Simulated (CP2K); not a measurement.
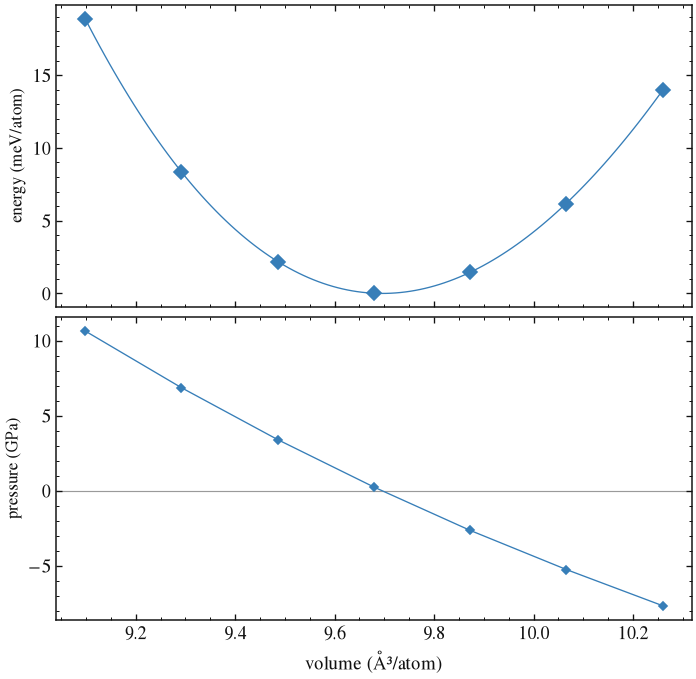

The picture above shows the energy and pressure against volume for MgB₂, space group P6/mmm (No. 191).

The given structure:
```
CELL_PARAMETERS angstrom
3.08500 0.00000 0.00000
-1.54250 2.67169 0.00000
0.00000 0.00000 3.52300
ATOMIC_POSITIONS crystal
Mg 0.00000 0.00000 0.00000
B 0.66667 0.33333 0.50000
B 0.33333 0.66667 0.50000
```

Computed with CP2K 2026.2: DFT in Gaussian orbitals with a plane-wave density, no spin polarisation; energies at scaled volumes of the given cell, shape and fractions fixed, counted from the fit's minimum, third-order Birch-Murnaghan fit. Level: PBE.

- k mesh: 10×10×8
- occupations: Fermi–Dirac
- smearing width: 0.05 eV
- potentials: GTH PBE with UZH TZVP basis
- density cutoff: 19050 eV
- program settings: ngrids 5, basis sets Mg TZVP-MOLOPT-PBE-GTH-q10, basis sets B TZVP-MOLOPT-PBE-GTH-q3, cutoff ry 1400 Ry, rel cutoff ry 60 Ry

### How stiff is the solid, and where is its volume at rest?

A third-order Birch–Murnaghan fit gives V0 = 9.70 Å³/atom, B0 = 149 GPa and B′ = 3.6.

### What does the pressure do across the range?

It falls from 10.64 GPa at volume 9.10 Å³/atom to −7.67 GPa at 10.26 Å³/atom, and changes sign near 9.70 Å³/atom.

Keep in mind: the atomic fractions, and in a volume scan the shape, are frozen while scaling, which makes layered, chain and framework solids too stiff.

The PBE equation of state behind this (3 atoms in its input) took 7.4 min of wall time on one thread of Arm Neoverse V1. The host was shared with other jobs.
